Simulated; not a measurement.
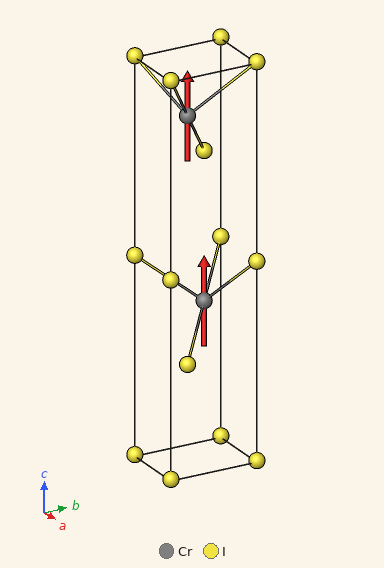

View slightly off an axis, drawn as a ball-and-stick model. The simulation cell is outlined; an atom on or near a face, edge or corner is repeated at each equivalent position. Arrows are the site magnetic moments above 0.25 μB (those induced on non-metal atoms are left out); longer means larger, and red and blue are up and down (without spin-orbit coupling the axis itself is arbitrary).

This is the state reached for CrI$_{2}$. Setup: unnamed code, DFT PBE+D3(BJ), scalar-relativistic, plane waves, PAW; a plane-wave cutoff of 420 eV, 10×10×4 k-mesh, Gaussian smearing of 0.1 eV, collinear spins.

> Which kind of magnetic order is this?

Ferromagnetic (within this cell). Site moments: 2 Cr +3.7 μB. The net spin moment of the whole cell is 8.0 μB, including what lies between the atoms and on sites without an arrow.

The initial geometry was a structure as deposited in the Crystallography Open Database. Earlier steps of the study may have refined or changed the cell and positions. It was run through an electronic-structure code as a DFT input.

The run behind this (6 atoms in its input, 3 SCF iterations) took 8.9 min on 2 threads of Arm Neoverse V1, with a peak memory of 2.4 GiB. Launch command: `dft run input.yaml --threads 2 --pin off --max-ram 5120MiB --backend cpu --events-out ev --progress --plain --runs-dir out`. The host was shared, and the program was a development build.
